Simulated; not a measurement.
Ge

```
CELL_PARAMETERS angstrom
2.79159 -0.00092 0.00000
-0.00172 4.99320 0.00000
0.00000 0.00000 2.63890
ATOMIC_POSITIONS crystal
Ge 0.00000 0.50000 0.00000
Ge 0.50000 0.00000 0.00000
```

Space group Cmmm (the run itself found P2/m); a structure from a database of computed crystals, not necessarily the ambient phase; changed on purpose from its base cell (strained and moved within a subgroup).

Level of theory: DFT PBEsol, scalar-relativistic, plane waves, PAW.

In a PAW calculation such maps are meaningful between the atoms, not at the nuclei.

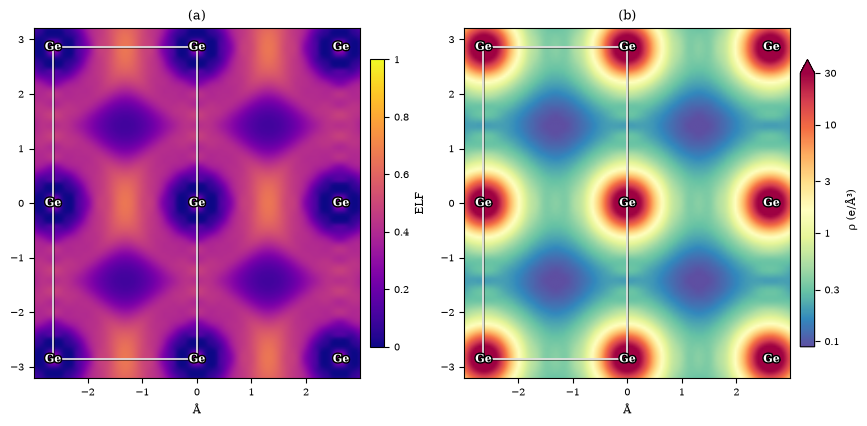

Figure 1. (a) electron localisation function; (b) valence electron density on the (110) plane of the conventional cell.

### Read the bonding off the picture.

Atoms in the plane: Ge.
Ge–Ge (2.64 Å): ρ is about 0.38 e/Å³ halfway; the ELF peaks at about 0.65 between the atoms.
Ge–Ge (2.86 Å): the density is about 0.2 e/Å³ at the midpoint; the ELF is about 0.40 at the midpoint.
Between the atoms the lowest density in this plane is 0.09 e/Å³.

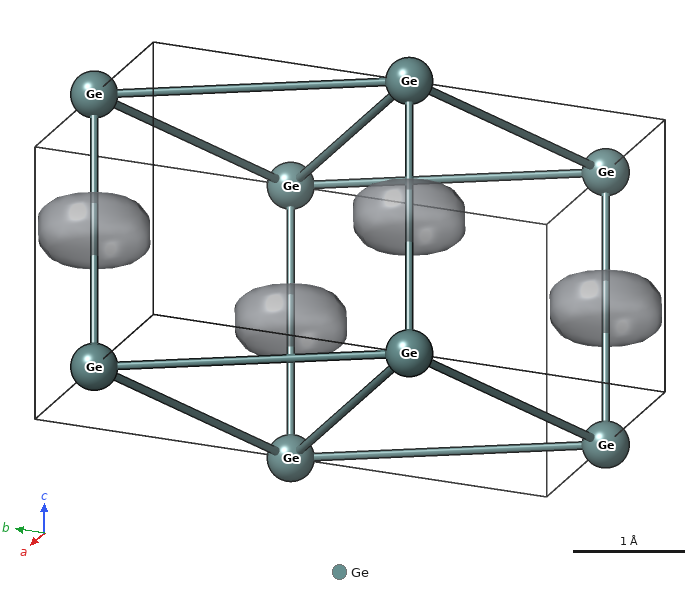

Figure 2. Isosurface of the ELF at 0.55 (grey), seen at an oblique angle. Core shells and regions of very low density are left out. Sticks mark near contacts.

### What do the ELF domains correspond to?

At this value the surface marks out two regions between bonded Ge–Ge atoms, counted in one cell of 2 atoms. Any copies at cell faces, edges or corners count once. Along the contacts the grid gives the following. Ge–Ge (2.79 Å): the ELF is about 0.50 at the midpoint.

### Does the calculation give a band gap?

It is gapless in this calculation (a metal or semimetal).

Timing: the PBEsol single point behind this took 38 s of wall time on one thread (processor not recorded). The command was `dft run input.yaml --threads 1 --pin off --max-ram 1331MiB --backend cpu --events-out ev --progress --plain --runs-dir out`. The program was a development build.
